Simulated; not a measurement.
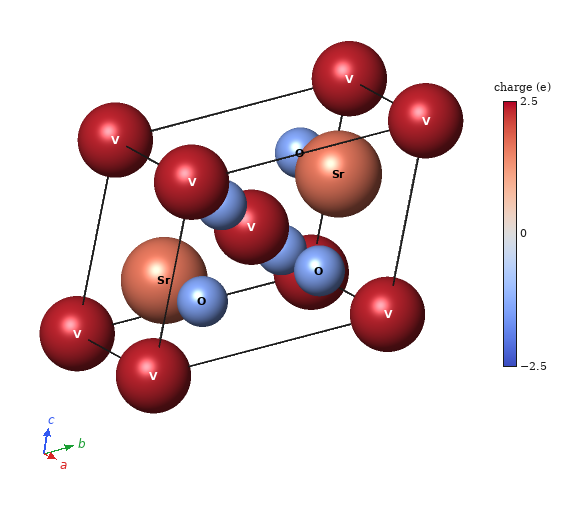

The image is a spheres-only drawing of a crystal, viewed slightly off an axis. Atoms at the boundary of the simulation cell (the box) are drawn once for each face, edge or corner they touch. The atoms of this SrVO₃ cell are coloured by their Bader charge.

The numbers come from an electronic-structure code, DFT, PAW plane waves, r2SCAN+U, using an energy cutoff of 500 eV, k-point mesh 5×5×5, cold smearing of 0.15 eV, U_eff = 6.14 eV on V d, collinear spins. The state is ferromagnetic.

**What do the colours say about charge transfer?**

Most positive: V; most negative: O. Charges: about Sr +1.6 e; V +2.4 e; O -1.3 e.

Provenance: a structure as deposited in the Crystallography Open Database, scaled to 98.9 % of the listed volume; not relaxed. The program was used for an electronic-structure calculation on it.

At this level of theory the cell isn't at rest (compressed, at 7 GPa and forces up to 0.7 eV/Å), so its distances can differ from those at equilibrium, the more so the softer the solid, and its magnetic state may change on relaxation.

Cost: the run behind this (10 atoms in its input) took 3.4 min on 2 threads (processor not recorded). The program was a development build.
